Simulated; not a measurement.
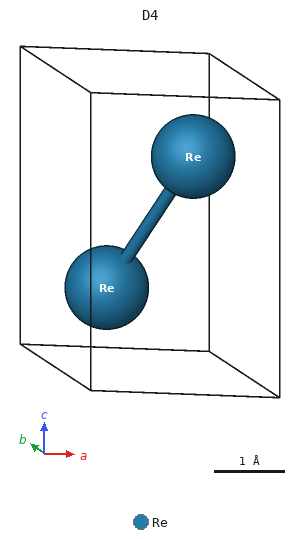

Crystalline Re (set up in P6_3/mmc), relaxed (cell and atoms) with several dispersion corrections. The picture shows the result with D4. The picture is a ball-and-stick view of the cell of the calculation, seen slightly off an axis.

Computed with an electronic-structure code: PBE, built-in PAW. Set-up: plane-wave cutoff 420 eV; k-point mesh 11 × 11 × 6; occupations fermi-dirac; smearing width 0.05 eV; no spin polarisation; cell and atoms relaxed; force threshold 0.01 eV/Å.

| dispersion correction | volume (Å³/atom) | a (Å) | c (Å) |
| --- | --- | --- | --- |
| D4 | 14.671 | 2.757 | 4.456 |
| none | ? | ? | ? |
| D3(BJ)-ATM | 14.723 | 2.761 | 4.462 |
| D3(BJ) | 14.662 | 2.757 | 4.455 |

**Fill in the missing row.**

With none the volume is the largest of the series, above D3(BJ)-ATM (14.723). The calculation gives 14.951 Å³/atom (a = 2.775 Å, c = 4.484 Å). In order of volume: D3(BJ) < D4 < D3(BJ)-ATM < none; the spread is 2.0 %.

Whether another phase lies lower wasn't checked.

Cost: 4 timed runs behind this (inputs of 2 atoms) took 3.7 to 4.7 s of wall time each, on 2 threads of Arm Neoverse V2. For example: PBE+D3(BJ) cell relaxation, 3.7 s; PBE cell relaxation, 4.7 s. The times give a sense of scale, and aren't a controlled comparison. The hosts were shared, so the times are rough. The program was a development build.
